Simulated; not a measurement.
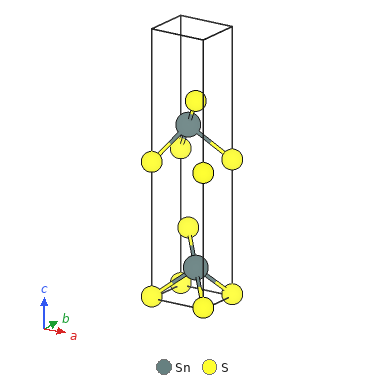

System: SnS₂, space group P6_3mc (No. 186). The picture shows the conventional cell.

Starting cell:
```
CELL_PARAMETERS angstrom
3.67585 0.00000 0.00000
-1.83792 3.18338 0.00000
0.00000 0.00000 12.33895
ATOMIC_POSITIONS crystal
Sn 0.66667 0.33333 0.12501
Sn 0.33333 0.66667 0.62501
S 0.00000 0.00000 0.50659
S 0.00000 0.00000 0.00659
S 0.33333 0.66667 0.24340
S 0.66667 0.33333 0.74340
```

How it was computed, with an electronic-structure code: all-electron LAPW DFT, no spin polarisation; energies at scaled volumes of the given cell, shape and fractions fixed, counted from the fit's minimum, third-order Birch-Murnaghan fit. Level: PBEsol.

- k mesh: 8×8×3
- occupations: Fermi–Dirac
- smearing width: 0.05 eV
- potentials: all electron LAPW, scalar relativistic
- program settings: basis error eV/atom 0.001

Predict the energy and pressure against volume. The volume takes the values 22.62, 23.10, 23.58, 24.06, 24.55, 25.03, 25.51 Å³/atom.

A third-order Birch–Murnaghan fit gives V0 = 23.88 Å³/atom, B0 = 75.9 GPa and B′ = 4.7. The energy is 17.42 meV/atom at volume 22.62 Å³/atom and 23.18 meV/atom at 25.51 Å³/atom; the lowest computed point is at volume 24.06 Å³/atom (0.33 meV/atom). The pressure falls from 4.67 GPa at volume 22.62 Å³/atom to −4.28 GPa at 25.51 Å³/atom, and changes sign near 23.89 Å³/atom.

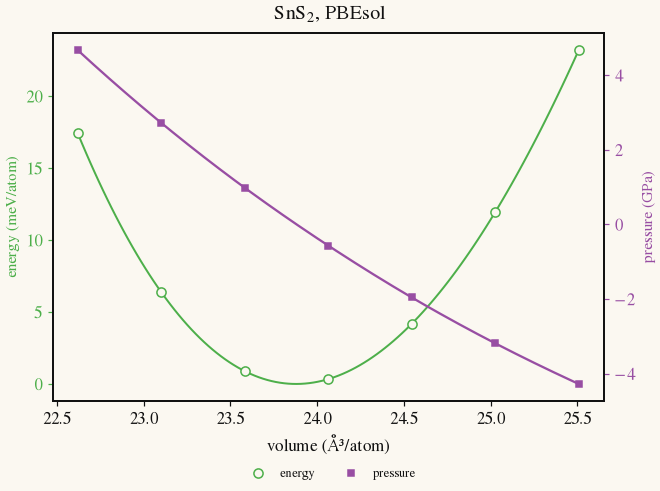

Note: shape and atomic fractions are frozen while scaling, which makes layered, chain and framework solids too stiff.

The PBEsol equation of state behind this (6 atoms in its input) took 2.1 min of wall time on 4 threads of AMD EPYC 7R43 (Zen 3). The host was shared, and the program was a development build.
